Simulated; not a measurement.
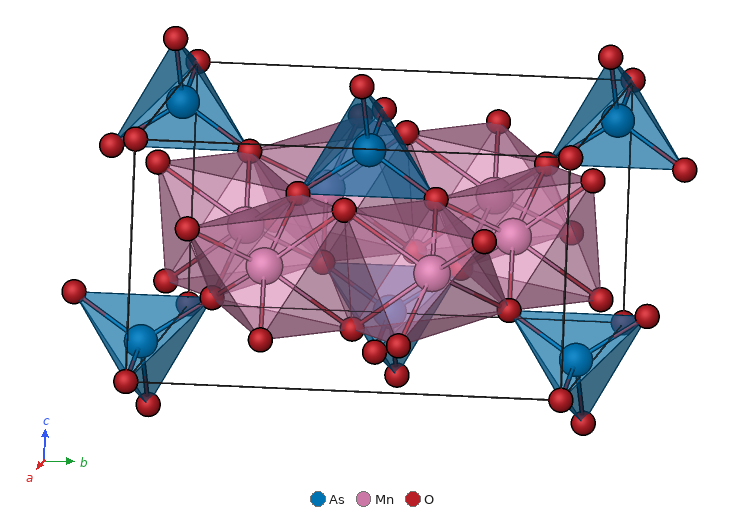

An orthographic polyhedral view of the structure, slightly off an axis. The conventional unit cell is outlined; an atom on or near a face, edge or corner is repeated at each equivalent position. Some neighbours outside the box are added.

The box has a = 6.760 Å, b = 8.775 Å, c = 4.811 Å, α = 90.00°, β = 102.72°, γ = 90.00°.

The composition is Mn$_{2}$As$_{2}$O$_{7}$.

### Lattice type?

Base-centred monoclinic.

### Give the coordination environment of Mn.

Each Mn has six O at about 2.1 to 2.3 Å.

### What lies around As?

Four O in a distorted tetrahedral arrangement at about 1.7 Å.

### Describe the bonded network.

The bonds build a three-dimensional framework.

About the cell: it is a measured structure from the Crystallography Open Database, scaled to 100.7 % of the listed volume, and it is unrelaxed. A calculation with the program used it as input.

Cost: the run behind this (11 atoms in its input) took 7.1 s of wall time on 2 threads (processor not recorded). The program was a development build.
